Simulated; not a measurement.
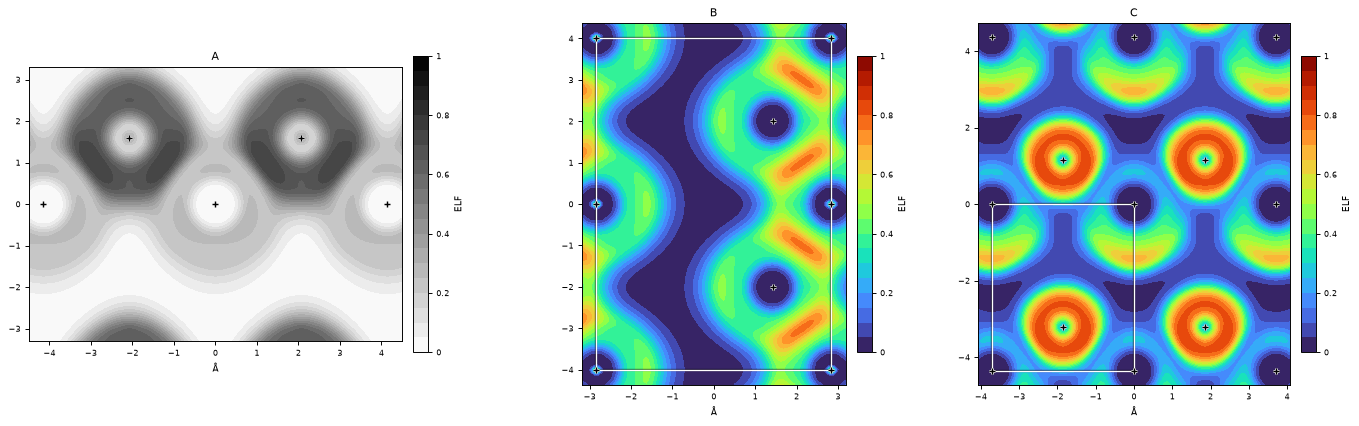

The ELF of 3 systems, each on a plane through atoms (crosses mark nuclei in the plane).

The calculation used an electronic-structure code, DFT PBEsol, scalar-relativistic, plane waves, PAW.

System 1: Ge, the (011) plane of the conventional cell. Space group Fd-3m.

```yaml
crystal:
  lattice:
    - [5.67576, 0.00000, 0.00000]
    - [0.00000, 5.67576, 0.00000]
    - [0.00000, 0.00000, 5.67576]
  atoms:
    - { symbol: Ge, position: [0.50000, 0.00000, 0.00000] }
    - { symbol: Ge, position: [0.00000, 0.50000, 0.00000] }
    - { symbol: Ge, position: [0.00000, 0.00000, 0.50000] }
    - { symbol: Ge, position: [0.50000, 0.50000, 0.50000] }
    - { symbol: Ge, position: [0.75000, 0.25000, 0.25000] }
    - { symbol: Ge, position: [0.25000, 0.75000, 0.25000] }
    - { symbol: Ge, position: [0.25000, 0.25000, 0.75000] }
    - { symbol: Ge, position: [0.75000, 0.75000, 0.75000] }
```

System 2: InGaAs2, the (010) plane of the conventional cell. Space group P-4m2; a structure from a database of computed crystals, not necessarily the ambient phase.

```
CELL_PARAMETERS angstrom
4.14412 0.00000 0.00000
0.00000 4.14412 0.00000
0.00000 0.00000 5.90400
ATOMIC_POSITIONS crystal
In 0.00000 0.00000 0.50000
Ga 0.50000 0.50000 0.00000
As 0.50000 0.00000 0.76971
As 0.00000 0.50000 0.23029
```

System 3: SnO, the (100) plane of the conventional cell. Space group P4/nmm; computed pressure about 7 GPa in this cell.

```xyz
4
Lattice="3.7160 0.0000 0.0000 0.0000 3.7160 0.0000 0.0000 0.0000 4.3691" Properties=species:S:1:pos:R:3 pbc="T T T"
Sn    0.0000    1.8580    1.1608
Sn    1.8580    0.0000    3.2083
O     0.0000    0.0000    0.0000
O     1.8580    1.8580    0.0000
```

Which map belongs to which system?

Answer. Panel A is system 2, InGaAs2: the plane holds In and As. In–As (2.61 Å): the ELF peaks at about 0.75 between the atoms. Panel B is system 1, Ge: the plane holds Ge. Ge–Ge (2.46 Å): the ELF peaks at about 0.75 between the atoms. Panel C is system 3, SnO: the plane holds Sn and O. Sn–O (2.19 Å): the ELF peaks at about 0.85 in the valence shell of O, 0.6 Å from its nucleus, and is about 0.20 at the midpoint: no shared electron pair shows on this line.

Time and hardware: 3 timed runs behind this (PBEsol cell relaxation; inputs of 2 to 4 atoms) took 9 s to 3.7 min of wall time each, on 1 to 4 threads of various Arm Neoverse and Intel Xeon processors. Launch command of the longest: `dft run input.yaml --threads 1 --pin off --max-ram 2560MiB --backend cpu --events-out ev --progress --plain --runs-dir out`. The hosts were shared, so the times are rough. The program was a development build.
